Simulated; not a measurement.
The coordinates of a crystal:

```
Cu Al
1.0
     3.63187    0.00000    0.00000
     0.00000    3.63187    0.00000
     0.21791    0.00000    3.63187
Cu Al
3 1
Cartesian
  3.7408 1.8159 1.8159
  1.8159 1.8159 0.0000
  1.9249 0.0000 1.8159
  0.0000 0.0000 0.0000
```

**Interpret the file: composition, symmetry and coordination.**

It has the composition AlCu3. Strictly the space group is Cmmm (No. 65, within 0.01 Å). It is a distorted form of a primitive cubic structure, space group Pm-3m (No. 221) within 0.45 Å: Cu₃Au (L1₂) type. Content of the cell: 1 Al, 3 Cu (Z = 1). Cu is coordinated by eight Cu and four Al in a distorted cuboctahedral arrangement (2.49 to 2.65 Å to Cu, 2.49 to 2.65 Å to Al). The Al atoms are each bonded to twelve Cu in a distorted cuboctahedral arrangement at 2.49 to 2.65 Å. The bonds build a three-dimensional framework.

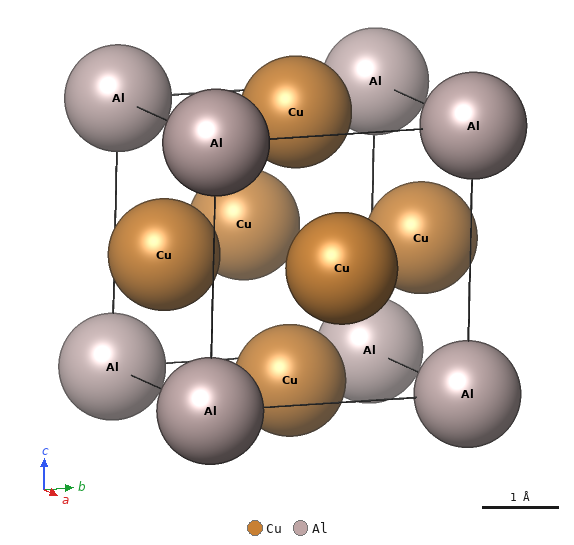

We look at a spheres-only model of the crystal slightly off an axis. The frame is the unit cell; atoms at its boundary are shown with their periodic copies. Colours: aluminium light grey, copper orange.

It goes back to a structure listed in the Materials Project. Later steps of the study changed the cell or its atoms. It was run through an electronic-structure code as a DFT input.

Time and hardware: the PBEsol single point behind this (4 atoms in its input) needed 81 s of wall time on one thread of Arm Neoverse V2, with a peak memory of 1.1 GiB. Launch command: `dft run input.yaml --threads 1 --pin off --max-ram 2560MiB --backend cpu --events-out ev --progress --plain --runs-dir out`. The host was shared with other jobs. The program was a development build.
